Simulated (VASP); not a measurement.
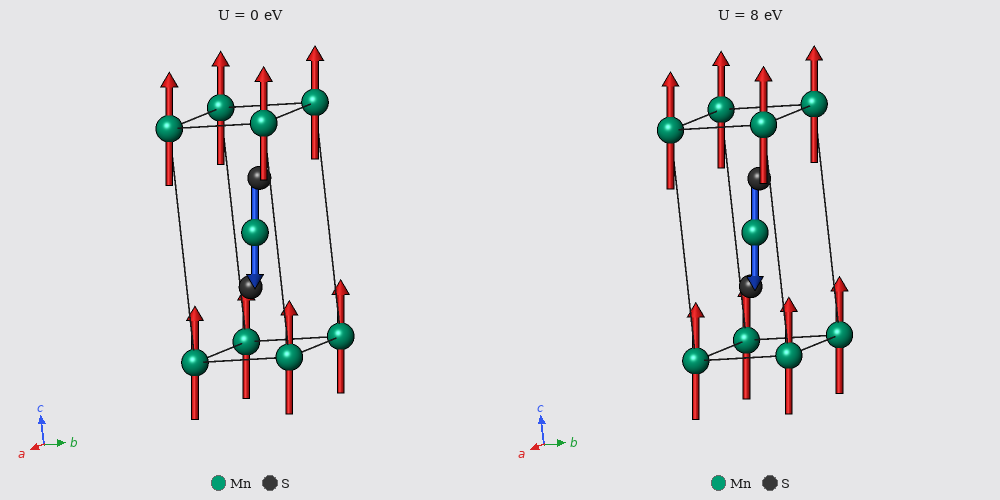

MnS, a = 3.660 Å, b = 3.660 Å, c = 6.306 Å, α = 73.13°, β = 73.13°, γ = 60.00°. The run's cell of 4 atoms at the smallest and the largest U, with site moments above 0.25 μB as arrows (red up, blue down). The cell is a structure listed in the Materials Project.

One fixed geometry was run with a growing Hubbard U on Mn d. Alike in all runs: VASP 6.6.1; functional PBEsol; VASP's PAW PBE potentials, release 64 (Mn_pv, S); cutoff 520 eV; k mesh 9 × 9 × 9 on the run's cell of 4 atoms; occupations fermi-dirac, width 0.05 eV; collinear spin, antiferromagnetic start; no spin-orbit coupling.

| U (eV) | gap (eV) | mean size of the moment on Mn (μB) | pressure (GPa) |
| --- | --- | --- | --- |
| 0 | 0.72 | 4.15 | -5.7 |
| 2 | 1.54 | 4.35 | -1.9 |
| 3 | 1.89 | 4.42 | -0.4 |
| 4 | 2.20 | 4.48 | 1.0 |
| 5 | 2.44 | 4.54 | 2.2 |
| 6 | ? | ? | ? |
| 8 | 2.65 | 4.66 | 5.0 |

> Fill in the row that is left out.

At U = 6 eV the run gave a gap of 2.54 eV, 4.58 μB on Mn and a pressure of 3.2 GPa. A straight line between the neighbouring rows gives 2.51 eV and 4.58 μB, which is close.

Total energies at different U can't be compared. Each run keeps the state that it reached from its start, which need not be the lowest. Gaps are the least found among the computed k-points; where the band edges lie elsewhere, the true gap is smaller, at times by an eV.

Caveat: the PAW data sets were made with another functional, which shifts forces and pressure a little.

Wall times with 4 atoms in the input: PBEsol single point, 6.3 min; PBEsol+U single point (6 runs), 5.7 to 6.6 min each. They ran on one MPI rank of Intel Xeon 6975P-C (Granite Rapids). Launch command: `mpirun -np 1 vasp_std > vasp.out`. The times give a sense of scale, and aren't a controlled comparison. The hosts were shared, so the times are rough.
